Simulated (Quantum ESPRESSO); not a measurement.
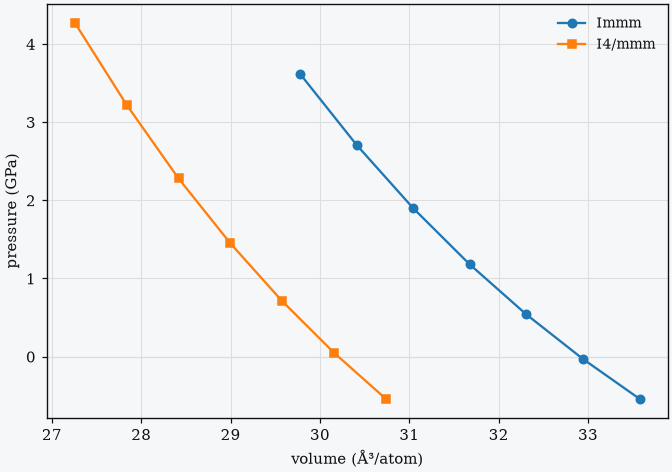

Caption: Pressure against volume, with one curve for each structure, for Br.

The fitted equilibrium volumes, smallest first, are I4/mmm 30.202, Immm 32.910 Å³/atom. The fitted bulk moduli, smallest first, are Immm 28.1, I4/mmm 32.0 GPa. For Immm, the pressure falls from 3.62 GPa at volume 29.78 Å³/atom to −0.54 GPa at 33.58 Å³/atom, and changes sign near 32.91 Å³/atom. For I4/mmm, the pressure falls from 4.27 GPa at volume 27.26 Å³/atom to −0.54 GPa at 30.74 Å³/atom, and changes sign near 30.21 Å³/atom.

Computed with Quantum ESPRESSO 7.5: plane-wave DFT, no spin polarisation; energies at scaled volumes of the given cell, shape and fractions fixed, counted from the fit's minimum, third-order Birch-Murnaghan fit. Level: PBE.

```tsv
setting	value
k mesh	13×13×13
occupations	Fermi–Dirac
smearing width	0.05 eV
potentials	SSSP 1.3 efficiency PBE
wave cutoff	748.3 eV
density cutoff	5987 eV
```

Limits of the calculation: the atomic fractions, and in a volume scan the shape, are frozen while scaling, which makes layered, chain and framework solids too stiff.

Timing: of two timed runs behind this (PBE equation of state), the shorter needed 6.4 min of wall time and the longer 12 min, on one thread of Arm Neoverse V1. Launch command: `OMP_NUM_THREADS=1 pw.x -in pw.in > pw.out`. The hosts were shared with other jobs.
